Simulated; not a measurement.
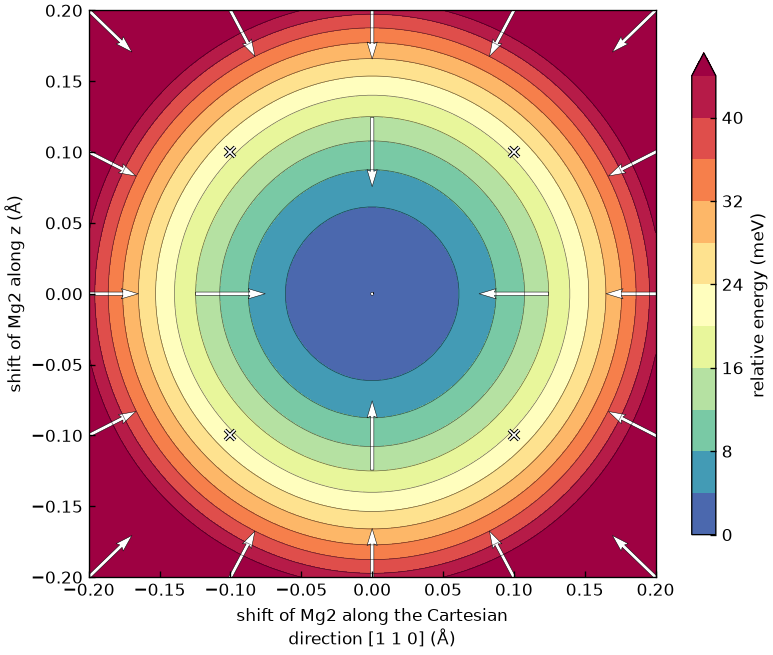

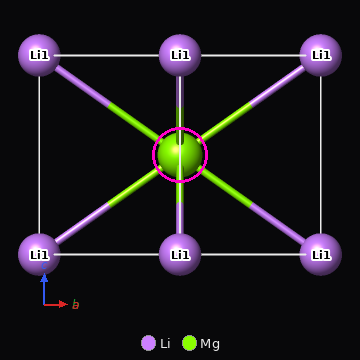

Energy landscape of LiMg (Pm-3m, No. 221; 2 atoms in the cell). 
- Atom Mg2 is moved over a plane while all other atoms and the cell stay fixed (its periodic images move with it) (x, y and z along the cube axes).
- First axis: shift of Mg2 along the Cartesian direction [1 1 0]. Second axis: shift of Mg2 along z.
- The grid has 5 × 5 points; 8 points were computed and 13 follow by symmetry. At 4 points there is no value.
- Points are written as (first, second).
- Energies are in meV per cell, from the lowest grid point.
- The reference cell is the one listed in the database, not relaxed at this level.
- These are results of DFT PBEsol, scalar-relativistic, plane waves, PAW, not measurements. Settings: cutoff 420 eV, k-mesh 14×14×14, gaussian smearing 0.15 eV, no spin polarisation.

The picture shows filled contours, crosses at grid points without a value, arrows along the force (downhill), their lengths compressed, one colour for all values above the top of the scale. Between grid points the surface is interpolated. The second picture is the structure at the lowest point

**What does the map say about the system?**

The lowest grid point is at (0.0 Å, 0.0 Å). No other kind of well shows on this grid. The highest grid point, (−0.2 Å, −0.2 Å), lies 85 meV above the lowest. Near the minimum the well is nearly round, with a curvature of about 2.1 eV/Å².

The values on the grid:

```
second ↓, first →  −0.2  −0.1  0.0  0.1  0.2
              0.2    85    52   41   52   85
              0.1    53     –   10    –   53
              0.0    42    10    0   10   42
             −0.1    53     –   10    –   53
             −0.2    85    52   41   52   85
```
